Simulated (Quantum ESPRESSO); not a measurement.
**A series of single points on BN**

System: BN (4 atoms in the cell).
Method: Kohn-Sham DFT of a periodic cell, LDA, GBRV 1.5 LDA, no spin polarisation (Quantum ESPRESSO 7.5).

The 7 runs differ only in the geometry, by an even scaling of the cell at fixed fractional positions. The structure derives from an entry of the Crystallography Open Database.

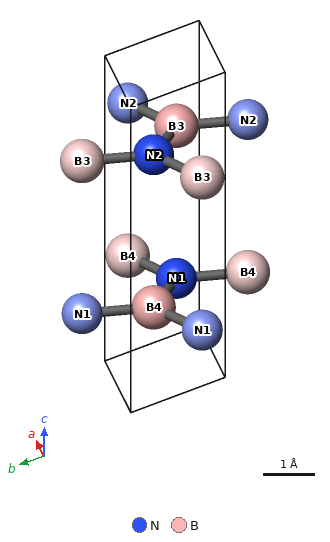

Figure 1. The structure of run 4 (ball-and-stick view of the cell of the calculation, seen at an oblique angle; neighbours outside the cell are drawn fainter; atoms are numbered from 1 in the order of the input).

### Input of run 4
```
&CONTROL
  calculation = 'scf'
  prefix = 'pwscf'
  outdir = './tmp'
  pseudo_dir = './pseudo'
  tstress = .true.
  disk_io = 'nowf'
/
&SYSTEM
  ibrav = 0
  nat = 4
  ntyp = 2
  ecutwfc = 45
  ecutrho = 360
  nbnd = 14
  occupations = 'smearing'
  smearing = 'fd'
  degauss = 0.00367493
/
&ELECTRONS
  conv_thr = 8d-10
  electron_maxstep = 120
  mixing_beta = 0.5
/
ATOMIC_SPECIES
N     14.0070 n_lda_v1.2.uspp.F.UPF
B     10.8100 b_lda_v1.4.uspp.F.UPF
CELL_PARAMETERS angstrom
   2.4982400000    0.0000000000    0.0000000000
  -1.2491200000    2.1635393048    0.0000000000
   0.0000000000    0.0000000000    6.6357000000
ATOMIC_POSITIONS crystal
N      0.6666666667    0.3333333333    0.2500000000
N      0.3333333333    0.6666666667    0.7500000000
B      0.6666666667    0.3333333333    0.7500000000
B      0.3333333333    0.6666666667    0.2500000000
K_POINTS automatic
12 12 4 0 0 0
```

Command:
```bash
OMP_NUM_THREADS=1 mpirun -n 2 pw.x -nk 2 -in pw.in > pw.out
```

Lattice vectors (Å) and fractional positions of run 4:
```
   2.498240    0.000000    0.000000
  -1.249120    2.163539    0.000000
   0.000000    0.000000    6.635700
N   0.666667  0.333333  0.250000
N   0.333333  0.666667  0.750000
B   0.666667  0.333333  0.750000
B   0.333333  0.666667  0.250000
```

Run 6 differs from it as follows:
```diff
-   2.4982400000    0.0000000000    0.0000000000
-  -1.2491200000    2.1635393048    0.0000000000
-   0.0000000000    0.0000000000    6.6357000000
+   2.5311153490    0.0000000000    0.0000000000
+  -1.2655576745    2.1920101922    0.0000000000
+   0.0000000000    0.0000000000    6.7230218559
```

### Results, with one run withheld

```tsv
run	volume per atom (Å³)	free energy per atom, from the lowest run given (meV)	pressure (GPa)	gap on the mesh (eV)
1	8.429	20.39	14.76	4.15
2	8.608	7.22	8.62	4.13
3	8.787	0.62	3.03	4.11
4	8.967	0.00	−2.08	4.09
5	9.146	4.84	−6.73	4.07
6	9.325	?	?	?
7	9.505	29.06	−14.86	4.03
```

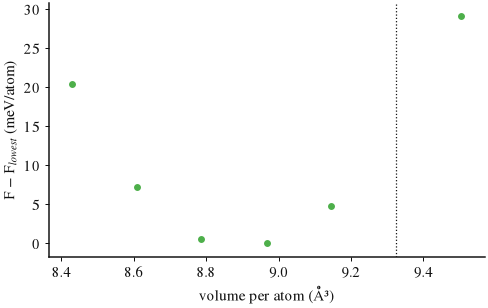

Figure 2. Free energy per atom of the runs given; the dotted line marks run 6.

Estimate the energy of run 6 from the others.

A cubic polynomial in V^(−2/3) (the Birch–Murnaghan form), fitted to the 6 runs given, misses them by under 0.01 meV per atom. With x = V^(−2/3) − 0.23293 Å⁻², it reads F = −0.44288 + 3.8685 x + 2.8895e+05 x² − 2.3515e+05 x³ (meV per atom). At run 6 it gives 14.64 meV per atom, and the run itself gives 14.67. The slope of the fit gives a pressure −dF/dV of −10.86 GPa there, and the run prints −10.98 GPa. The two needn't agree exactly: the fit is approximate, and the printed stress is taken on a finite basis. The fit has its minimum at 8.896 Å³ per atom, where V d²F/dV² gives 251 GPa. Cell shape and fractional positions are held, so this is the stiffness under even scaling; the relaxed bulk modulus wasn't computed and can be far lower in a crystal of layers, chains or molecules like this one. The gap on the mesh goes, without turning, from 4.15 eV in run 1 to 4.03 eV in run 7; run 6 has 4.05 eV. These are gaps of this functional on this mesh, which can miss the band edges; they aren't the measured gap.

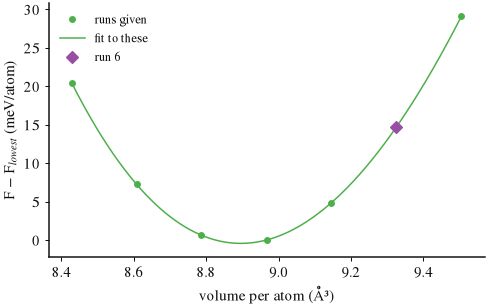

Figure 3. The fit and the withheld run.

### Some lines of the output (run 6)
```
[...]
     number of k points=    57  Fermi-Dirac smearing, width (Ry)=  0.0037
     total energy              =     -53.29117295 Ry
     total energy              =     -53.45477574 Ry
     total energy              =     -53.46255559 Ry
     total energy              =     -53.46357888 Ry
     total energy              =     -53.46372661 Ry
     total energy              =     -53.46374316 Ry
     total energy              =     -53.46374391 Ry
     total energy              =     -53.46374395 Ry
     the Fermi energy is     7.1943 ev
!    total energy              =     -53.46374395 Ry
     The total energy is F=E-TS. E is the sum of the following terms:
     Computing stress (Cartesian axis) and pressure
          total   stress  (Ry/bohr**3)                   (kbar)     P=     -109.79
```

Run times: 7 timed runs behind this (LDA single point; inputs of 4 atoms) took 6 to 10 s of wall time each (median 8.7 s), on 2 MPI ranks of Intel Xeon Platinum 8375C (Ice Lake). The hosts were shared with other jobs.
